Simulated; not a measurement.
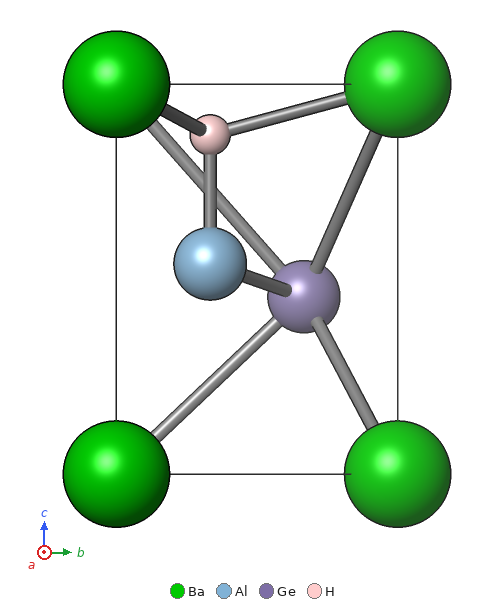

Drawn in the ball-and-stick manner and seen along the a axis. Thin lines show the conventional unit cell, with boundary atoms drawn in all their periodic places.

The lattice constants are a = 4.692 Å, b = 4.692 Å, c = 5.633 Å, α = 90.00°, β = 90.00°, γ = 120.00°.

Bond cut-offs: Al–Ge up to 3.13 Å, Al–H up to 2.08 Å, Ba–Ge up to 4.35 Å, Ba–H up to 3.30 Å (cut-off distances).

The composition is BaAlGeH.

> Describe the environment of the H atoms.

Three Ba and one Al in a distorted tetrahedral arrangement (about 2.8 Å to Ba, 1.9 Å to Al).

> What extended units do the bonds make?

With all bonds counted the structure is a three-dimensional framework. Leaving out the bonds to Ba, what remains is AlGeH layers parallel to (001).

The model was built from a measured structure from the Crystallography Open Database. The cell was then strained or its atoms displaced on purpose. The program was used for an electronic-structure calculation on it.

At this level of theory the run's own cell isn't at rest (stretched, at -8 GPa), so its distances can differ from those at equilibrium, the more so the softer the solid.

Cost: the PBEsol single point behind this (4 atoms in its input) took 11 s on one thread of Arm Neoverse V1, with a peak memory of 0.36 GiB. Launch command: `dft run input.yaml --threads 1 --pin off --max-ram 2560MiB --backend cpu --events-out ev --progress --plain --runs-dir out`. The host was shared, so the time is rough. The program was a development build.
